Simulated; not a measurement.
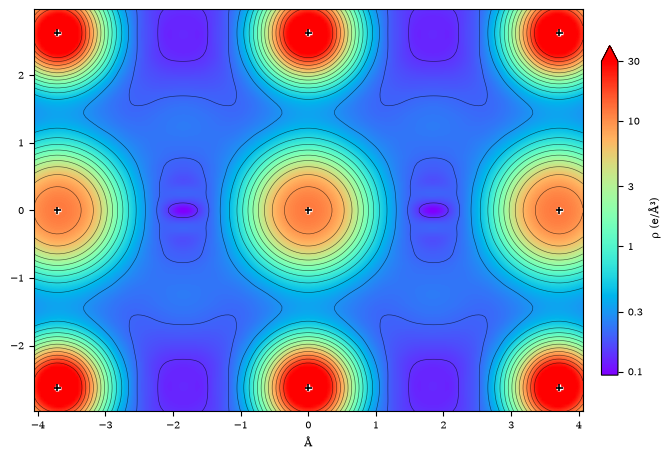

The valence charge density (pseudo) on a plane through atoms (crosses mark nuclei in the plane).

Computed with DFT PBE, spin-orbit coupling, plane waves, PAW.

Candidates:
A. Cu3Pt, a = 3.71 Å, b = 3.71 Å, c = 3.71 Å, α = 90.00°, β = 90.00°, γ = 90.00°. Space group Pm-3m; started from the Cu3Pt prototype; computed pressure about 2 GPa in this cell.
B. NaTl, a = 7.47 Å, b = 7.47 Å, c = 7.47 Å, α = 90.00°, β = 90.00°, γ = 90.00°. Space group Fd-3m; started from the NaTl prototype.
C. NaIn, a = 7.33 Å, b = 7.33 Å, c = 7.33 Å, α = 90.00°, β = 90.00°, γ = 90.00°. Space group Fd-3m; started from the NaIn prototype.

**Which candidate gave the map?**

Candidate A: Cu3Pt on the (110) plane of the conventional cell, which holds Cu and Pt. Cu–Pt (2.62 Å): the density is about 0.37 e/Å³ at the midpoint.

Cost: 3 timed runs behind this (PBE single point with spin-orbit coupling; inputs of 4 atoms) took 15 to 41 s of wall time each, on 8 threads of Arm Neoverse V1 or Arm Neoverse V2. The hosts were shared, and the program was a development build.
